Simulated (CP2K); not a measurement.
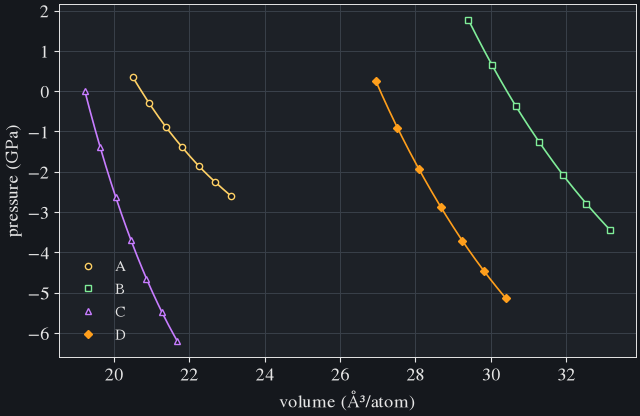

The figure shows the pressure against volume, with one curve for each compound, for AgCl, NaCl, PbSe and SnTe (all in space group Fm-3m (No. 225)). The labels are replaced by letters.

Computed with CP2K 2026.2: DFT in Gaussian orbitals with a plane-wave density, no spin polarisation; energies at scaled volumes of the given cell, shape and fractions fixed, counted from the fit's minimum, third-order Birch-Murnaghan fit. Level: LDA.

- occupations: Fermi–Dirac
- potentials: GTH PADE with UZH TZVP basis

Which letter stands for which compound?

A: NaCl; B: SnTe; C: AgCl; D: PbSe.

Caveats: the fit and the printed pressures may not fully agree, or the minimum may lie near the end of the range (AgCl); spin-orbit coupling left out, heavy elements (PbSe).

Run times: 4 timed runs behind this (LDA equation of state; inputs of 2 atoms) took 94 s to 5.3 min of wall time each, on one thread of various Arm Neoverse and Intel Xeon processors. The hosts were shared with other jobs.
